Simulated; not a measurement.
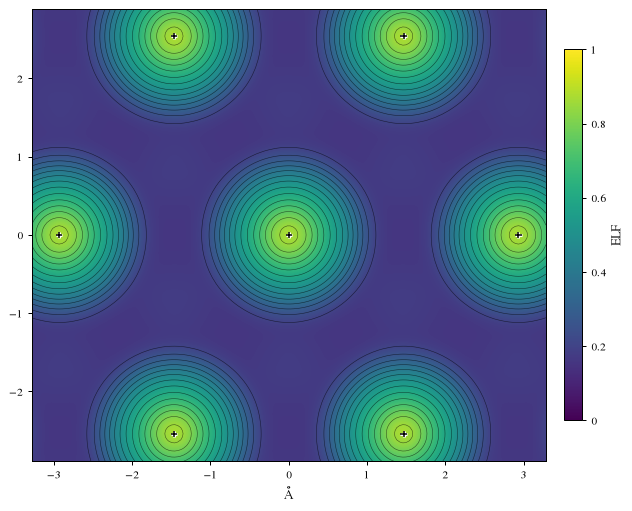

The ELF on a plane through atoms (crosses mark nuclei in the plane).

Computed with an electronic-structure code, DFT PBE, scalar-relativistic, plane waves, PAW.

Candidates:
A. Ag, a = 4.15 Å, b = 4.15 Å, c = 4.15 Å, α = 90.00°, β = 90.00°, γ = 90.00°. Space group Fm-3m; a cell that goes back to a database of computed crystals (as listed there, or changed since), not necessarily the ambient phase; computed without spin polarisation.
B. Sn, a = 3.23 Å, b = 3.23 Å, c = 5.92 Å, α = 90.00°, β = 90.00°, γ = 90.00°. Space group I4/mmm; changed on purpose from its base cell (strain +0.015 along x and y, +0.015 along z, atoms carried along); computed pressure about −3 GPa in this cell.
C. GaP, a = 5.51 Å, b = 5.51 Å, c = 5.51 Å, α = 90.00°, β = 90.00°, γ = 90.00°. Space group F-43m; a cell that goes back to a database of computed crystals (as listed there, or changed since), not necessarily the ambient phase.

Which candidate gave the map?

Candidate A: Ag on the (111) plane of the conventional cell, which holds Ag. Ag–Ag (2.93 Å): the ELF is about 0.15 at the midpoint (no shared electron pair shows on this line).

Wall time of the runs: PBE cell relaxation (2 runs), 3.4 to 4.8 s each on 4 to 8 threads; PBE single point, 21 s on one thread. They ran on Intel Xeon Platinum 8259CL (Skylake/Cascade Lake) or Intel Xeon at 2.7 GHz. Each time covers all that its run computed. The hosts were shared, and the program was a development build.
